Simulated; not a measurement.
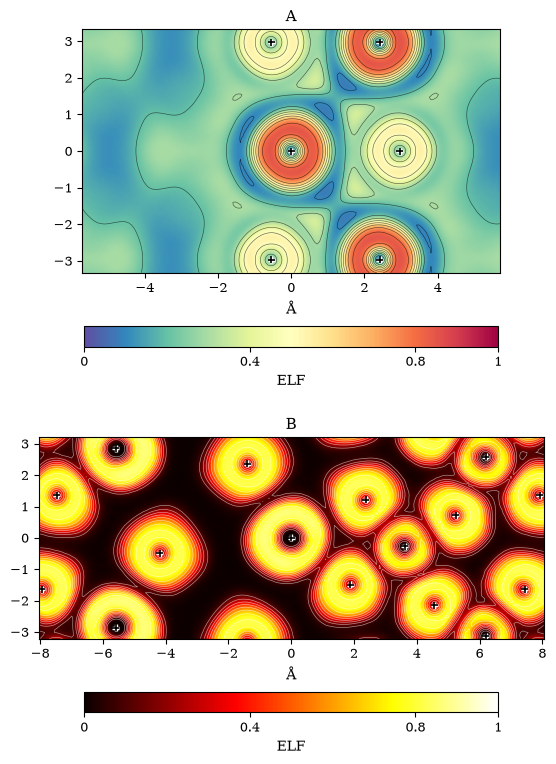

The ELF of 2 systems, each on a plane through atoms (crosses mark nuclei in the plane).

All numbers below come from DFT PBE, scalar-relativistic, plane waves, PAW.

System 1: GdPd, the (110) plane of the cell of the magnetic structure. Space group Cmcm; started from the CrB prototype; spin-polarised.

System 2: LaTaO4, the (100) plane of the conventional cell. Space group Cmc2₁; started from the LaTaO4 prototype; changed on purpose from its base cell (volume × 1.040); computed pressure about −4 GPa in this cell.

```yaml
crystal:
  lattice:
    - [3.98743, 0.00000, 0.00000]
    - [0.00000, 15.38778, 0.00000]
    - [0.00000, 0.00000, 5.71415]
  atoms:
    - { symbol: La, position: [0.00000, 0.18144, 0.82911] }
    - { symbol: La, position: [0.50000, 0.68144, 0.82911] }
    - { symbol: La, position: [0.00000, 0.81856, 0.32911] }
    - { symbol: La, position: [0.50000, 0.31856, 0.32911] }
    - { symbol: Ta, position: [0.00000, 0.41616, 0.78150] }
    - { symbol: Ta, position: [0.50000, 0.91616, 0.78150] }
    - { symbol: Ta, position: [0.00000, 0.58384, 0.28150] }
    - { symbol: Ta, position: [0.50000, 0.08384, 0.28150] }
    - { symbol: O, position: [0.00000, 0.30414, 0.56690] }
    - { symbol: O, position: [0.50000, 0.80414, 0.56690] }
    - { symbol: O, position: [0.00000, 0.69586, 0.06690] }
    - { symbol: O, position: [0.50000, 0.19586, 0.06690] }
    - { symbol: O, position: [0.00000, 0.33538, 0.04296] }
    - { symbol: O, position: [0.50000, 0.83538, 0.04296] }
    - { symbol: O, position: [0.00000, 0.66462, 0.54296] }
    - { symbol: O, position: [0.50000, 0.16462, 0.54296] }
    - { symbol: O, position: [0.00000, 0.90929, 0.74307] }
    - { symbol: O, position: [0.50000, 0.40929, 0.74307] }
    - { symbol: O, position: [0.00000, 0.09071, 0.24307] }
    - { symbol: O, position: [0.50000, 0.59071, 0.24307] }
    - { symbol: O, position: [0.00000, 0.47754, 0.45445] }
    - { symbol: O, position: [0.50000, 0.97754, 0.45445] }
    - { symbol: O, position: [0.00000, 0.52246, 0.95445] }
    - { symbol: O, position: [0.50000, 0.02246, 0.95445] }
```

**Match each panel to its system.**

Panel A is system 1, GdPd: the plane holds Gd and Pd. Gd–Pd (2.97 Å): the ELF is about 0.20 at the midpoint (no shared electron pair shows on this line). Panel B is system 2, LaTaO4: the plane holds La, Ta and O. Ta–O (1.91 Å): the ELF peaks at about 0.80 in the valence shell of O, 0.5 Å from its nucleus, and drops to about 0.25 between the two atoms (no localised pair shows between them).

Wall-clock times: PBE fixed-volume relaxation (12 atoms), 1.8 min on 4 threads of Arm Neoverse V2; PBE single point (4 atoms), 2.6 min on 2 threads of Arm Neoverse V1. Launch command of the longer: `dft run input.yaml --threads 2 --pin off --max-ram 2662MiB --backend cpu --events-out ev --progress --plain --runs-dir out`. This isn't a like-for-like benchmark. The hosts were shared with other jobs. The program was a development build.
